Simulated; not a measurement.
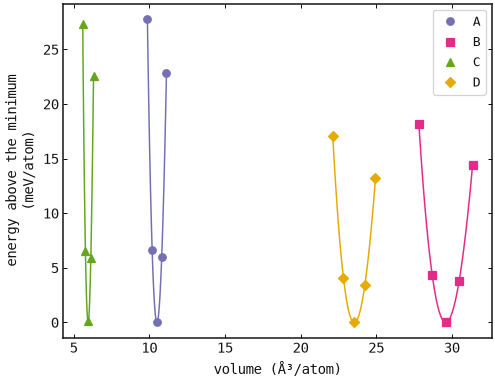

The picture above shows the energy above the minimum against volume, with one curve for each compound, for BN, InAs, SiC and ZnSe (all in space group F-43m (No. 216)). The labels are replaced by letters.

Calculation: third-order Birch-Murnaghan fit to density functional energies at scaled volumes of the given relaxed cell, shape and atoms relaxed at each volume (as far as symmetry leaves them free); energies count from the fitted minimum; plane waves with PAW datasets, Γ-centred k mesh. Level: PBE, no spin polarisation.

wave cutoff 420 eV; occupations Gaussian.

> Which letter stands for which compound?

A: SiC; B: InAs; C: BN; D: ZnSe.

Limits of the calculation: the gap is small or closes, and spin-orbit coupling could change it (InAs).

Cost: 20 of the runs behind this (inputs of 2 atoms) took 0.68 to 14 s of wall time each (median 2.8 s), on 1 to 2 threads of various AMD EPYC, Arm Neoverse and Intel Xeon processors. The hosts were shared with other jobs. The program was a development build.
